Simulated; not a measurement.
System: SrZn2As2, space group P-3m1, 5 atoms in the cell.

Space group P-3m1 (No. 164). a = 4.216 Å, b = 4.216 Å, c = 7.267 Å, α = 90.00°, β = 90.00°, γ = 120.00°
```csv
atom,site,symmetry,x,y,z
Sr,1a,-3m.,0.0000,0.0000,0.0000
Zn,2d,3m.,0.6667,0.3333,0.3716
As,2d,3m.,0.6667,0.3333,0.7279
```

Level of theory: DFT, HSE06, plane waves, PAW, no spin polarisation, 6×6×2 k mesh, 420 eV cutoff.

What does the calculation give for the electronic structure?

There is a gap; over the k points computed it is 1.15 eV (direct among those points). The upper group of valence states starts about 6.0 eV under the valence-band top, with a gap beneath it; it holds about 12 electrons a cell. Within the window shown, the tallest peak of the filled states lies 9.1 eV under the valence-band top, at about 34 states per eV and cell.

The k mesh is coarse, so the curve is spiky and fine features aren't converged.

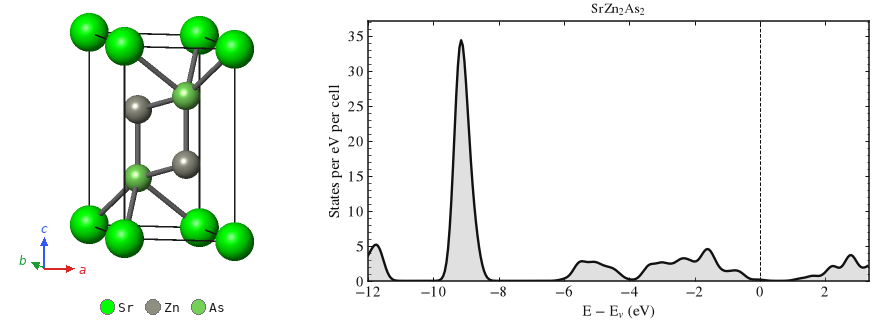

Density of states, beside the structure. Energies are counted from the top of the valence band. The curve is built from the levels of the k mesh with Gaussians 0.4 eV wide, which also blur the band edges.

Time and hardware: the HSE06 single point behind this (5 atoms in its input) took 54 s on 4 threads of Arm Neoverse N1. Launch command: `dft run input.yaml --threads 4 --pin off --max-ram 4608MiB --backend cpu --events-out ev --progress --plain --runs-dir out`. The host was shared, so the time is rough. The program was a development build.
